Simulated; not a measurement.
System: MnIr, space group P4/mmm (No. 123).

Starting cell:
```
Mn Ir
1.0
     2.72590    0.00000    0.00000
     0.00000    2.72590    0.00000
     0.00000    0.00000    3.64300
Mn Ir
1 1
Cartesian
  1.3629 1.3629 1.8215
  0.0000 0.0000 0.0000
```

Computed with an electronic-structure code: fixed-spin-moment curve at fixed atoms: the total collinear moment of the cell is held, energies count from the lowest point of the curve, pressure is positive in compression; plane-wave DFT of a periodic cell. Level: PBE, collinear spin.

```
                setting        value
            cell charge          0 e
exact exchange fraction            0
             potentials  PAW default
            wave cutoff       420 eV
                 k mesh     16x16x12
                k shift         none
        occupation rule     Gaussian
       occupation width       0.1 eV
```

Predict the energy above the lowest, pressure and largest site moment against held cell moment. The held cell moment takes the values 0.00, 0.62, 1.25, 1.88, 2.50, 3.12, 3.75, 4.38, 5.00 μB.

The energy above the lowest is 69 meV/atom at held cell moment 0.00 μB and 439 meV/atom at 5.00 μB; the lowest computed point is at held cell moment 1.25 μB (0 meV/atom), in a single well. The pressure rises from −17.3 GPa at held cell moment 0.00 μB to 24.7 GPa at 5.00 μB, and changes sign near 2.63 μB. The largest site moment rises from 0.000 μB at held cell moment 0.00 μB to 3.773 μB at 5.00 μB.

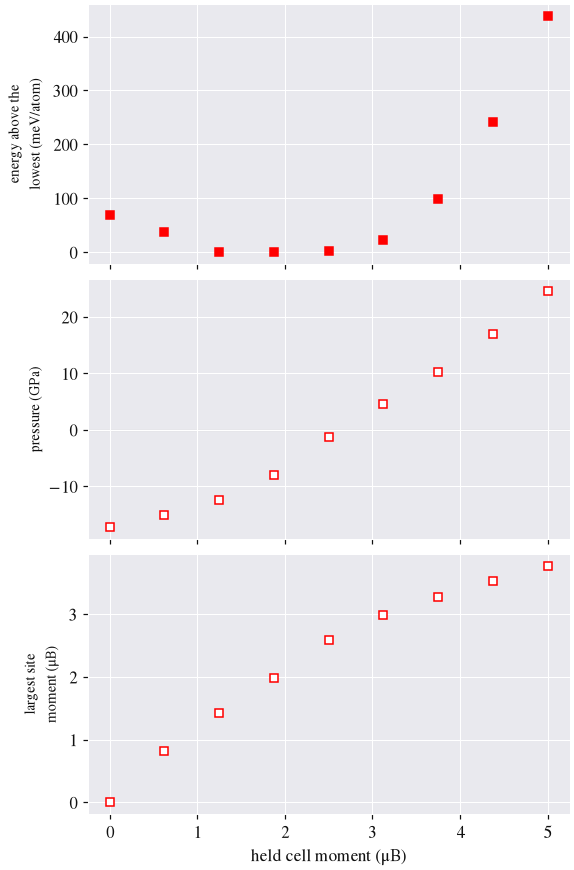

Caveats: one run started without moments.

Cost: 9 timed runs behind this (PBE single point; inputs of 2 atoms) needed 6.2 to 20 s of wall time each (median 17 s), on one thread of Intel Xeon 6975P-C (Granite Rapids). Launch command: `dft run input.yaml --threads 1 --pin off --max-ram 2560MiB --backend cpu --events-out ev --progress --plain --runs-dir out`. The hosts were shared, so the times are rough. The program was a development build.
